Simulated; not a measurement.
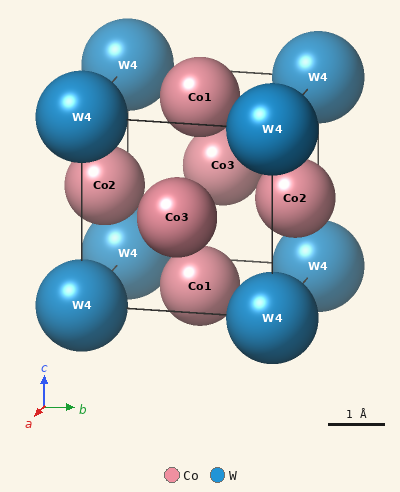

Figure 1. The structure (spheres-only view of the cell of the calculation, seen slightly off an axis; atoms are numbered from 1 in the order of the input).

Run report: Co₃W, band-structure calculation

Co₃W (Pm-3m, 4 atoms in the cell), computed with DFT PBEsol, scalar-relativistic, plane waves, PAW, spin-polarised.

The structure derives from a Materials Project entry. Figures and captions count atoms from 1; the log counts them from 0 in places.

The program's output:
```
Warning: checkpoint.read: spin seed differs: saved a94ad54a3b41…, current 52f5eef1b4ac…; the loaded state replaces the seed-built initial guess (but the starting_ns of a DFT+U solve that opens without the state's occupation matrices), so the run may converge into the producing seed's basin, or, where the symmetry group that follows from this deck's starting moments and starting_ns does not hold the saved magnetisation, lose that magnetisation at its first build. Where atoms have moved since the state was saved, this difference can also decide whether moments are moved with them. A self-consistent run of this deck without the state starts from its starting moments and, under a DFT+U term, its starting_ns
scf.n_extra_bands = 10 over 33 filled bands (N_el = 65.0): the run solves 43 bands
Engine: dft, x86_64-unknown-linux-gnu
Pseudopotentials: kind: paw
Pseudopotential: Co, paw, valence charge 17, recommended cutoff 420 eV (normal), Co.paw
Pseudopotential: W, paw, valence charge 14, recommended cutoff 420 eV (normal), W.paw
Functional definition: PBEsol
  exchange = pbesol_x
  correlation = pbesol_c
Crystal: 4 atoms, lattice volume = 44.760 Å³
Basis set: ecut = 420 eV, 895 PW (Γ), exchange–correlation on 48×48×48 points (8 copies of the dense FFT grid, shifted against one another)
Bands: 43, of which v1, the nominal top of the filled ones, is band 33 counted from 1 (32 counted from 0)
Symmetry: 48 space group operations
Space group: Pm-3m (ITA 221), of the structure as read, at distance tolerance 3.6e-5 Å
Magnetic group: BNS 221.92 (UNI 1594), of the structure as read, at distance tolerance 3.6e-5 Å
k-points: 84 of 1728
Non-local potential: Co, projectors of the file, l = 0: 3, l = 1: 2, l = 2: 3, l = 3: 1
Non-local potential: W, projectors of the file, l = 0: 3, l = 1: 2, l = 2: 2, l = 3: 1
PAW form: soft (Blöchl's): semilocal exchange-correlation on the pseudo side does not see the compensation charge
PAW frozen core: Co, regenerated for the run's functional, and the local potential with it (the file was generated under x = pbe(κ = 0.804, μ = 0.2195149727645171), c = pbe(β = 0.06672455060314922))
PAW frozen core: W, regenerated for the run's functional, and the local potential with it (the file was generated under x = pbe(κ = 0.804, μ = 0.2195149727645171), c = pbe(β = 0.06672455060314922))
PAW one-centre angular grid: Co, 590 points (default); XC on 64 Gauss nodes
PAW one-centre angular grid: W, 590 points (default); XC on 64 Gauss nodes
Initial density: read from a saved state, or passed on in memory by an earlier SCF of this step, an earlier step, the calling program or the single point that the run made first
Stability of the state it starts from, as read at its close in the collinear treatment: not read negative (Ritz values of 1 − χ₀K, real part plus size of imaginary part, from 0.33 to 0.44, by its mixing steps under the symmetry group of the SCF that read it); its run was given moments
Starting moments: Σ|m| = 0.75 μB on 3 of 4 sites; this step starts from the density that it was given
Initial wavefunctions: pseudopotential atomic-orbital guess
Functional: x = pbesol(κ = 0.804, μ = 0.12345679012345678), c = pbesol(β = 0.046)
iter 1 solved again at ethr=1.08e-7 eV; its pass at ethr=3.10e-3 eV (dr2=7.00e-5 eV) is discarded
SCF iter   1: F=—  HF=-25535.934486 eV  |F-HF|=—  |Δ(HF+E_count)|=         —  Δρ=9.14e-7 (↑9.14e-7 ↓8.95e-7)  dr2=6.74e-10  dr2_m=1.02e-12  M=-0.553 μB ∫|m|=0.829 μB  β_m=0.30  ethr=1.08e-7  ⟨swp⟩=3.5  Hψ=43447  notcnv=0
eigensolver tolerance schedule: the retry pair's looser diagonalisation over-reported the residual by 103776.77 of it (diagonalisation noise at an unbounded share of the residual, at the tolerance the schedule requests for it); recorded, not acted on — ethr = c·dr2/N_el stays at c = 1.0e-1
preconditioner: auto → Kerker (q_TF=auto, 2.903 Å⁻¹)  [metal: Δε(μ)=0.001 eV  Ē_g=7.714 eV  σ=0.100 eV  W_gap=0.01  n_scr=18 (ndim 8)  ℏωp=31.9 eV  f_vac=0.000  D(μ)=3.03/eV (n_scr^D=26)]
spin=Collinear: Kerker preconditioning applied to the charge; magnetization (m = ρ↑ − ρ↓) channel mixes plain (no charge-response kernel on spin).
SCF iter   2: F=-25535.934486 eV  HF=-25535.934486 eV  |F-HF|=1.14e-9  |Δ(HF+E_count)|=   1.32e-7  Δρ=1.04e-6 (↑9.39e-7 ↓1.04e-6)  dr2=1.14e-9  dr2_m=1.20e-12  M=-0.553 μB ∫|m|=0.829 μB  ethr=1.04e-12  ⟨swp⟩=11.3  Hψ=47034  notcnv=0
SCF 1 converged in 2 iterations: F = -25535.934486 eV  dr2 = 1.14e-9
  greatest PAW one-centre occupation: 1.000 electrons in one spin orbital (limit 2), on the Co atom at site 1 (counted from 0), in its partial waves of l = 0
NSCF: frozen V_eff on 86 k-points
NSCF: frozen V_eff on 220 k-points
SCF converged after 2 iterations
Magnetization: -0.5533 μB (32.2233 up, 32.7767 down)
Absolute magnetization: 0.8293 μB (∫|ρ↑−ρ↓|, with the PAW one-centre terms)
Spin contamination: 0.0099 ħ² per cell (⟨S²⟩ above its minimum at these occupations)
Per-site moments (μB) at R_I (Å): [(-0.22813152698685915, 1.0356341625675982), (-0.22813152698685943, 1.0356341625675982), (-0.22813152698685915, 1.0356341625675982), (0.06554768897386305, 1.0356341625675982)]
Free energy (F): -25535.934486 eV
Harris-Foulkes:  -25535.934486 eV  (|F-HF|=1.14e-9)
Internal energy: -25535.919350 eV  (E = F + TS)
E sigma→0 (E₀):  -25535.926918 eV
Entropy (-TS):   -0.015136 eV (-3.784 meV/atom)
Fermi energy:    21.710272 eV
--- Per-component energies (eV) ---
  E_band       = -678.050812
  E_kinetic    = 1824.133145
  E_local      = -9078.080422  (includes V_loc(G=0)·N_el)
  E_nonlocal   = 1365.676560
  E_hartree    = 3828.185543
  E_xc         = -742.969492
  E_vxc        = -858.205708  (∫ρ·V_xc dr)
  E_paw        = -12882.655861  (= ΣΔE_a)
  E_vpaw       = -1587.949312  (= ΣTr[D̂ρ^β])
  E_aug_tail   = 0.000081  (compensation charges beyond the density's cutoff)
  E_ewald      = -9850.995955
  E_core_change = 0.787050  (= ΣΔE_core)
  E_smearing   = -0.015136  (= −TS)
  E_closure    = -0.000000  (closes the sum)
  Σ components = -25535.934486   (vs F -25535.934486, Δ=0.00e0)
--- Forces (eV/Å), atoms counted from 1 ---
  atom   1  Co     0.00000000    -0.00000000     0.00000000
  atom   2  Co     0.00000000    -0.00000000     0.00000000
  atom   3  Co     0.00000000    -0.00000000    -0.00000000
  atom   4  W     -0.00000000    -0.00000000     0.00000000
  max |Σ_I F_I| component: 2.43e-28 eV/Å
--- Stress (GPa, compression-positive) ---
       -0.012655       0.000000      -0.000000
        0.000000      -0.012655       0.000000
       -0.000000       0.000000      -0.012655
  P = ⅓ Tr σ = -0.0127 GPa (-0.127 kbar)
--- Band table (eV; the first three rows and the last of 168) ---
  k-point 0 ↑: bands = ["-72.9357", "-72.8848", "-72.8848", "-52.6569", "-36.4572", "-36.4572", "-36.4572", "-36.3746", "-36.3746", "-36.3746", "-36.1741", "-36.1741", "-36.1741", "-16.8968", "-16.8968", "-16.8968", "11.9938", "15.5880", "15.5880", "17.0264", "17.0264", "17.0264", "17.2048", "19.8422", "19.8422", "19.8422", "21.2865", "21.2865", "21.8490", "22.2458", "22.2458", "22.2458", "23.7271", "23.7271", "24.3989", "24.3989", "24.3989", "25.1030", "25.1030", "25.1030", "32.3310", "34.0739", "34.0739"]
  k-point 1 ↑: bands = ["-72.9348", "-72.8855", "-72.8848", "-52.6569", "-36.4554", "-36.4554", "-36.4545", "-36.3752", "-36.3752", "-36.3748", "-36.1768", "-36.1753", "-36.1753", "-16.9027", "-16.8972", "-16.8972", "12.0999", "15.6492", "15.6595", "17.0660", "17.0767", "17.0767", "17.2398", "19.7923", "19.8760", "19.8760", "21.2429", "21.2969", "21.8075", "22.0365", "22.0365", "22.2459", "23.3898", "23.6635", "23.9540", "23.9540", "24.3649", "25.0903", "25.7054", "25.7054", "32.5368", "33.6867", "34.2109"]
  k-point 2 ↑: bands = ["-72.9326", "-72.8877", "-72.8847", "-52.6568", "-36.4500", "-36.4500", "-36.4469", "-36.3770", "-36.3770", "-36.3754", "-36.1847", "-36.1786", "-36.1786", "-16.9188", "-16.8982", "-16.8982", "12.4107", "15.8249", "15.8511", "17.1825", "17.2269", "17.2269", "17.3414", "19.6474", "19.9759", "19.9759", "21.1147", "21.3240", "21.5068", "21.5068", "21.6815", "22.2463", "22.6067", "23.3911", "23.3911", "23.4921", "24.1934", "25.0562", "26.6712", "26.6712", "32.8916", "33.0212", "34.4718"]
  k-point 83 ↓: bands = ["-73.1812", "-73.1812", "-73.1812", "-52.6169", "-36.7463", "-36.7463", "-36.7463", "-36.6987", "-36.5615", "-36.5615", "-36.5615", "-36.4365", "-36.4365", "-16.9003", "-16.9003", "-16.9003", "15.8081", "15.8081", "15.8081", "16.6722", "19.4234", "19.4234", "19.4234", "19.5675", "19.5675", "19.7171", "19.7171", "19.7171", "21.0576", "21.6579", "21.6579", "21.6579", "21.8600", "21.8600", "21.8600", "23.2525", "23.2525", "23.2525", "24.4271", "24.4271", "29.2431", "31.7692", "31.7692"]
--- Löwdin populations: 4 sites ---
  site symbol       q [e]    m [muB]
     0     Co     16.7631    -0.2291
     1     Co     16.7631    -0.2291
     2     Co     16.7631    -0.2291
     3      W     13.9507     0.1045
  spilling = 0.011693 (of n_electrons = 65.000000)
--- Bader charges: 4 sites ---
  site symbol  charge [e]  shift [e]    m [muB]
     0     Co     -0.2413     0.0015    -0.2175
     1     Co     -0.2413     0.0015    -0.2175
     2     Co     -0.2413     0.0015    -0.2175
     3      W      0.7239     0.0044     0.0991
  estimated error of the sums over rays = 5.1e-4 e
```

File bader_charges.tsv:
```
# site	symbol	x_ang	y_ang	z_ang	partial_charge_e	electrons	volume_ang3	relative_density_drop	shared_charge_e	partial_wave_shift_e	spin_moment_mub
# quadrature_error_electrons = 5.1e-4
0	Co	1.7753	1.7753	0.0000	-0.24129	27.24129	10.57	-	-0.24129	0.00147	-0.21746
1	Co	1.7753	0.0000	1.7753	-0.24130	27.24130	10.57	-	-0.24130	0.00147	-0.21746
2	Co	0.0000	1.7753	1.7753	-0.24130	27.24130	10.57	-	-0.24130	0.00147	-0.21746
3	W	0.0000	0.0000	0.0000	0.72389	73.27611	13.06	-	0.72389	0.00441	0.09905
```

File populations.tsv:
```
# site	symbol	l	j	q_up	q_dn
# orbitals = lowdin
# n_electrons = 65.000000
# spilling = 0.011693
0	Co	0_3S	-	0.990392	0.990281
0	Co	0_4S	-	0.428622	0.422204
0	Co	1_3P	-	2.997721	2.997601
0	Co	2_3D	-	3.850265	4.086022
1	Co	0_3S	-	0.990392	0.990281
1	Co	0_4S	-	0.428622	0.422204
1	Co	1_3P	-	2.997721	2.997601
1	Co	2_3D	-	3.850265	4.086022
2	Co	0_3S	-	0.990392	0.990281
2	Co	0_4S	-	0.428622	0.422204
2	Co	1_3P	-	2.997721	2.997601
2	Co	2_3D	-	3.850265	4.086022
3	W	0_5S	-	0.982455	0.982473
3	W	0_6S	-	0.513416	0.509355
3	W	1_5P	-	2.994127	2.993896
3	W	2_5D	-	2.537577	2.437354
```

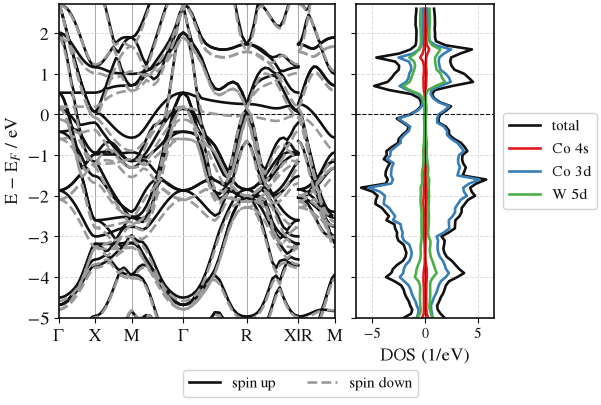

Figure 2. Band structure along Γ–X–M–Γ–R–X|R–M and density of states (projected on Löwdin-orthogonalised atomic shells), with energies from the Fermi level. Bands cross the Fermi level: a metal at this level of theory.

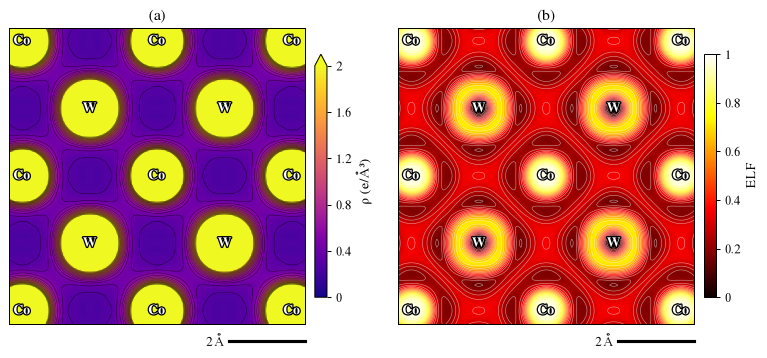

Figure 3. (a) valence charge density (pseudo); (b) ELF on the (100) plane of the conventional cell. Co–W (2.51 Å): ρ at the midpoint is about 0.44 e/Å³; the ELF is about 0.30 at the midpoint; no localised pair between them. Away from the nuclei the density in this plane falls to 0.24 e/Å³ at its lowest. The strong features right at Co and W lie inside the PAW spheres (semicore, d or f shells) and say nothing about bonding. The plotted fields are those of the smooth pseudo-waves, so they aren't physical inside the PAW spheres.

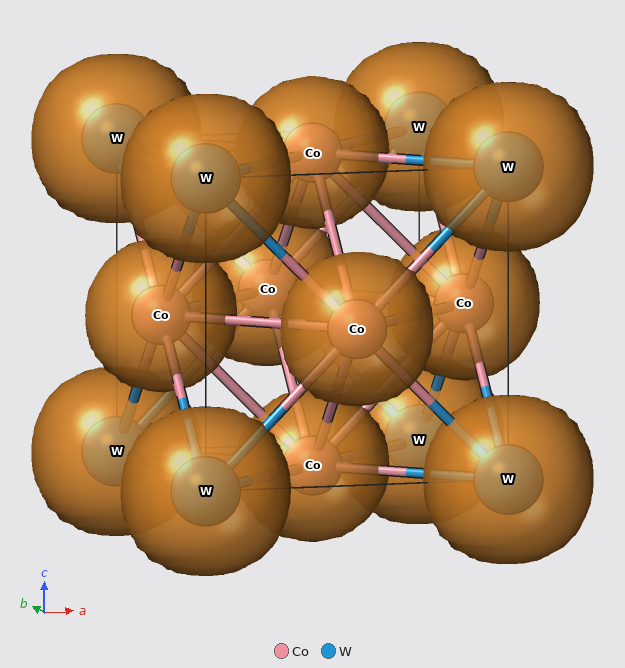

Figure 4. Isosurface of the valence electron density at 0.8 e/Å³ (orange), seen slightly off an axis. Sticks mark near contacts. The outline is the cell set on symmetry axes. At this value the density breaks into separate islands; it holds about 80 % of the electrons treated as valence (semicore included). It is pinched off along the Co–Co (2.51 Å) and Co–W (2.51 Å) contacts. On the grid the lowest density along these lines, outside the cores, is 0.35 e/Å³ (Co–Co, 2.51 Å) and 0.44 e/Å³ (Co–W, 2.51 Å).

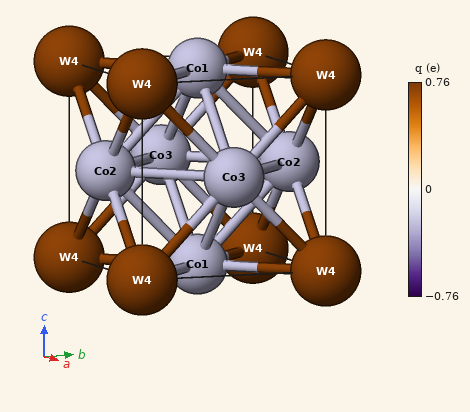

Figure 5. Bader charges, as the colour of each atom (ball-and-stick view of the cell of the calculation, seen slightly off an axis; atoms are numbered from 1 in the order of the input). By element: Co −0.24 and W +0.72 e.

The run was set up as follows.

The input:
```yaml
crystal:
  lattice:
    - [3.5505645536, 0.0, 0.0]
    - [0.0, 3.5505645536, 0.0]
    - [0.0, 0.0, 3.5505645536]
  atoms:
    - { symbol: Co, position: [0.5, 0.5, 0.0], spin: -0.25 }
    - { symbol: Co, position: [0.5, 0.0, 0.5], spin: -0.25 }
    - { symbol: Co, position: [0.0, 0.5, 0.5], spin: -0.25 }
    - { symbol: W, position: [0.0, 0.0, 0.0] }
basis:
  ecutwfc: 420
kpoints:
  mp_grid: { grid: [12, 12, 12] }
  band_path:
    path:
      - [[0.0, 0.0, 0.0], [0.0, 0.5, 0.0], [0.5, 0.5, 0.0], [0.0, 0.0, 0.0], [0.5, 0.5, 0.5], [0.0, 0.5, 0.0]]
      - [[0.5, 0.5, 0.5], [0.5, 0.5, 0.0]]
    npoints: 14
hamiltonian:
  xc: pbesol
scf:
  occupations: { method: gaussian, width: 0.1 }
  n_extra_bands: 10
output:
  forces: true
  stress: true
  eigenvalues: true
  populations: true
  dos: { projected: true, de: 0.02, nscf_kmesh: { grid: [18, 18, 18] } }
  bader: true
  write_density: true
  write_potential: true
  elf: true
  volumetric_format: npy
magnetization:
  spin_polarized: true
checkpoint:
  read: start.run
  write: ck
  compress: false
  write_wavefunctions: false
  write_every: 100000
```

Launched with:
```bash
dft run input.yaml --threads 1 --pin off --max-ram 2560MiB --backend cpu --events-out ev --progress --plain --runs-dir out
```

Summary:

| quantity | value |
| --- | --- |
| outcome | converged |
| space group (tolerance 0.01 Å) | Pm-3m (221) |
| electrons treated | 65 |
| free energy | −25535.9345 eV |
| Fermi energy | 21.710 eV |
| gap on the k-point mesh | none (metallic) |
| net moment of the cell | −0.55 μB |
| integrated absolute moment | 0.83 μB |
| pressure | −0.01 GPa |
| largest force (length of the vector) | under 0.001 eV/Å |
| hardware | 1 thread of Intel Xeon (Granite Rapids), 192 GiB of memory available, shared host |
| wall time | 47 s |
| peak memory | 0.62 GiB |

Remarks:

The program warns: no lower state was ruled out. Spin–orbit coupling is left out, which matters for W.
